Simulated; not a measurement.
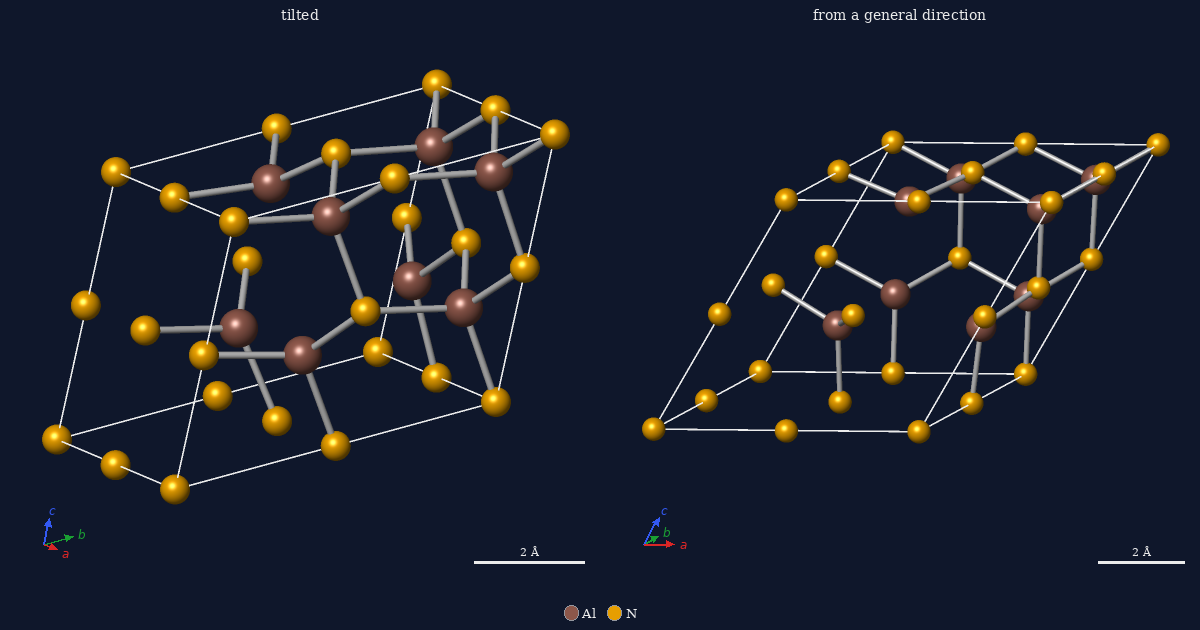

A ball-and-stick rendering, viewed slightly off an axis and from a general direction. The wireframe shows the supercell. The host is AlN, in a cell of 16 sites, and the cell carries a charge of +2.

Where does the cell differ from the host, and how?

A nitrogen vacancy. Around the empty site lie four Al at about 2.1 Å.

The calculation: DFT PBE, scalar-relativistic, plane waves, PAW, with a cutoff energy of 420 eV, 2×2×2 k-mesh, Gaussian smearing of 0.01 eV, collinear spins.

Is the defect spin-polarised?

Yes, a net moment of 0.2 μB per cell in this solution, though bands are partly filled on the k-mesh, so it needn't be a moment of the defect.

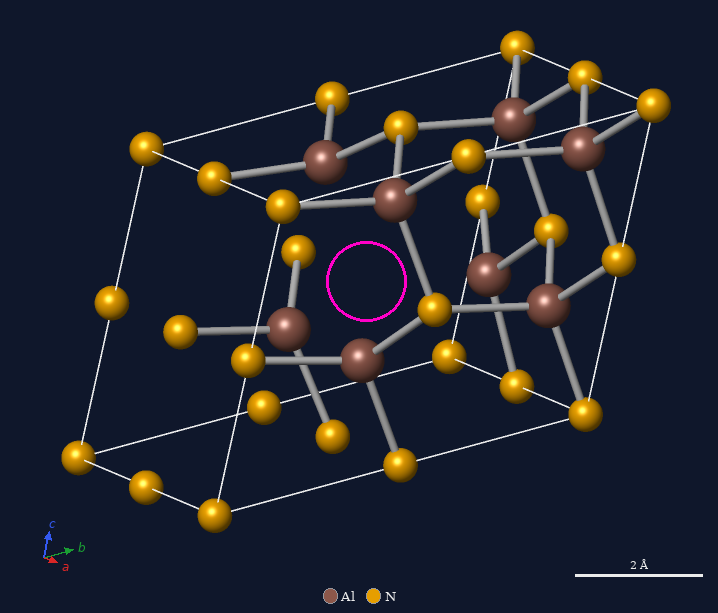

The same cell with a ring at the defect's site.

The atoms were relaxed in the host's cell with the program, DFT PBE, scalar-relativistic, plane waves, PAW.

Timing: the PBE relaxation behind this (15 atoms in its input) took 2.3 s of wall time on 4 threads of Arm Neoverse V2, with a peak memory of 0.46 GiB. The machine was shared, so the time is rough. The program was a development build.
